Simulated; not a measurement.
# Mending a single-point calculation on GaN

System: GaN (Cm, 2 atoms in the cell).
Method of the first run: DFT, PBE, plane waves, PAW.

The structure derives from a Materials Project entry. Text and figures count atoms from 1; the logs count them from 0 in places.

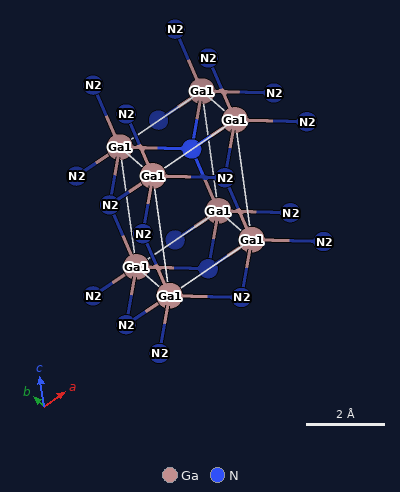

Figure 1. The structure (ball-and-stick view of the cell of the calculation, seen slightly off an axis; neighbours outside the cell are drawn fainter; atoms are numbered from 1 in the order of the input). An atom can appear more than once, as a periodic image.

## The input, the first run
```yaml
crystal:
  lattice:
    - [0.0, 2.2742384928, 2.2742384928]
    - [2.2742384928, 0.0, 2.2742384928]
    - [2.2742384928, 2.2742384928, 0.0]
  atoms:
    - { symbol: Ga, position: [0.0, 0.0, 0.0] }
    - { symbol: "N", position: [0.7005328925, 0.7005328925, 0.7295100532] }
basis:
  ecutwfc: 420
  ecutrho_ratio: 0
kpoints:
  mp_grid: { grid: [10, 10, 10] }
hamiltonian:
  xc: pbe
scf:
  occupations: { method: gaussian, width: 0.05 }
  max_iter: 80
output:
  forces: true
  eigenvalues: true
  stress: true
```

Command:
```bash
dft run input.yaml --threads 2 --pin off --max-ram 5120MiB --backend cpu --events-out ev --progress --plain --runs-dir out
```

Hardware: 2 threads of Arm Neoverse V2, 24 GiB of memory available, shared host.

## Output (the first run)
```
Error: invalid value for `basis.ecutrho_ratio`: must be in [1, 1024]; got 0
```

> Diagnose this run and give a change of the input that cures it.

A setting was made wrong on purpose: a density cutoff under the waves' (`basis.ecutrho_ratio`). The density grid cannot represent the products of the waves. The program refused the input: “invalid value for `basis.ecutrho_ratio`: must be in [1, 1024]; got 0”

A run of the same system that converges differs from this input as follows (lines with − go, lines with + come):
```diff
-  ecutrho_ratio: 0
-  max_iter: 80
```

## Output, shortened to warnings, some set-up lines, iterations and results (the second run)
```
Basis set: ecut = 420 eV, 459 PW (Γ), exchange–correlation on 48×48×48 points (8 copies of the dense FFT grid, shifted against one another)
Symmetry: 2 space group operations
k-points: 282 of 1000 (time reversal used)
Initial density: superposition of atomic densities (neutral atoms: chi_scale 0, normalization atom), corrected by the library's trained network
[...]
SCF iter   1: F=—  HF=-4167.553899 eV  |F-HF|=—  |Δ(HF+E_count)|=         —  Δρ=1.13e-3  dr2=1.35e-4  ethr=1.77e-3  ⟨swp⟩=5.2  Hψ=19414  notcnv=0
SCF iter   2: F=—  HF=-4167.554321 eV  |F-HF|=—  |Δ(HF+E_count)|=   4.22e-4  Δρ=5.78e-4  dr2=3.40e-5  ethr=7.53e-7  ⟨swp⟩=2.1  Hψ=8461  notcnv=0
SCF iter   3: F=—  HF=-4167.554398 eV  |F-HF|=—  |Δ(HF+E_count)|=   7.62e-5  Δρ=1.30e-4  dr2=1.60e-6  ethr=1.89e-7  ⟨swp⟩=2.0  Hψ=6200  notcnv=0
SCF iter   4: F=—  HF=-4167.554398 eV  |F-HF|=—  |Δ(HF+E_count)|=   5.98e-7  Δρ=4.79e-5  dr2=3.24e-7  ethr=8.87e-9  ⟨swp⟩=2.0  Hψ=6204  notcnv=0
SCF iter   5: F=-4167.554398 eV  HF=-4167.554398 eV  |F-HF|=1.36e-8  |Δ(HF+E_count)|=   7.34e-8  Δρ=2.47e-5  dr2=6.31e-8  ethr=1.80e-9  ⟨swp⟩=2.7  Hψ=6889  notcnv=0
SCF iter   6: F=-4167.554398 eV  HF=-4167.554398 eV  |F-HF|=1.01e-9  |Δ(HF+E_count)|=   2.57e-8  Δρ=3.95e-6  dr2=1.86e-9  ethr=3.51e-10  ⟨swp⟩=2.0  Hψ=13528  notcnv=0
SCF 1 converged in 6 iterations: F = -4167.554398 eV  dr2 = 1.86e-9
SCF converged after 6 iterations
Free energy (F): -4167.554398 eV
Harris-Foulkes:  -4167.554398 eV  (|F-HF|=1.01e-9)
Internal energy: -4167.554398 eV  (E = F + TS)
E sigma→0 (E₀):  -4167.554398 eV
Fermi energy:    10.200498 eV
--- Per-component energies (eV) ---
  E_band       = -13.618113
  E_kinetic    = 246.692888
  E_local      = -1979.489304  (includes V_loc(G=0)·N_el)
  E_nonlocal   = 474.020414
  E_hartree    = 907.708229
  E_xc         = -128.669823
  E_vxc        = -133.920447  (∫ρ·V_xc dr)
  E_paw        = -2119.751762  (= ΣΔE_a)
  E_vpaw       = -436.337623  (= ΣTr[D̂ρ^β])
  E_aug_tail   = -0.000016  (compensation charges beyond the density's cutoff)
  E_ewald      = -1568.065025
  E_smearing   = -0.000000  (= −TS)
  E_closure    = 0.000000  (closes the sum)
  Σ components = -4167.554398   (vs F -4167.554398, Δ=0.00e0)
--- Forces (eV/Å), atoms counted from 1 ---
  atom   1  Ga    -0.50669844    -0.50669844    -1.63674225
  atom   2  N      0.50670094     0.50670094     1.63674509
  max |Σ_I F_I| component: 2.83e-6 eV/Å
--- Stress (GPa, compression-positive) ---
        6.393003      -6.986750      -1.667233
       -6.986750       6.393003      -1.667233
       -1.667233      -1.667233       3.192071
  P = ⅓ Tr σ = 5.3260 GPa (53.260 kbar)
```

## The two runs side by side

```csv
quantity,the first run,the second run
outcome,refused,converged
free energy per atom (eV),–,−2083.7772
gap on the mesh (eV),–,1.21
pressure (GPa),–,5.33
volume per atom (Å³),–,11.76
largest force (eV/Å),–,1.787
SCF iterations,–,6
irreducible k-points,–,282
plane waves at Γ,–,459
```
